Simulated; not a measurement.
Given this structure:

```cif
data_structure
_symmetry_space_group_name_H-M 'P 1'
_symmetry_Int_Tables_number 1
_cell_length_a 2.4657
_cell_length_b 2.4657
_cell_length_c 32.6000
_cell_angle_alpha 90.000
_cell_angle_beta 90.000
_cell_angle_gamma 120.000
_cell_volume 171.65
loop_
_atom_site_label
_atom_site_type_symbol
_atom_site_fract_x
_atom_site_fract_y
_atom_site_fract_z
_atom_site_occupancy
C1 C 0.66667 0.33333 0.44514 1
C2 C 0.33333 0.66667 0.44514 1
C3 C 0.66667 0.33333 0.55486 1
C4 C 0.33333 0.66667 0.55486 1
```

Summarise the structure in words.

The element is carbon. The cell holds four atoms. About every C there are three C in a trigonal planar arrangement at 1.42 Å. The contacts within bonding distance build C layers parallel to (001).

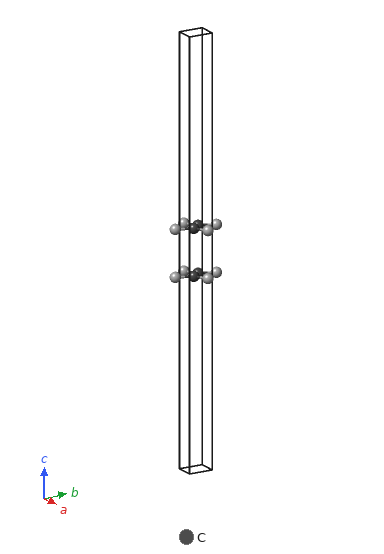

The image is a ball-and-stick drawing of a crystal, viewed slightly off an axis. The lines enclose the simulation cell; boundary atoms appear with their images. Outside the box, the atoms bonded to those within are drawn, in fainter colours.

The model was built from a structure based on an entry of the Crystallography Open Database, from which a slab or single sheet was cut. The atoms were relaxed in a fixed cell with the program, DFT PBE+D3(BJ), scalar-relativistic, plane waves, PAW.

The PBE+D3(BJ) relaxation behind this (4 atoms in its input) took 2.3 min of wall time on one thread of Intel Xeon at 2.5 GHz (Skylake/Cascade Lake), with a peak memory of 0.41 GiB. The command was `dft run input.yaml --threads 1 --pin off --max-ram 2560MiB --backend cpu --events-out ev --progress --plain --runs-dir out`. The host was shared with other jobs. The program was a development build.
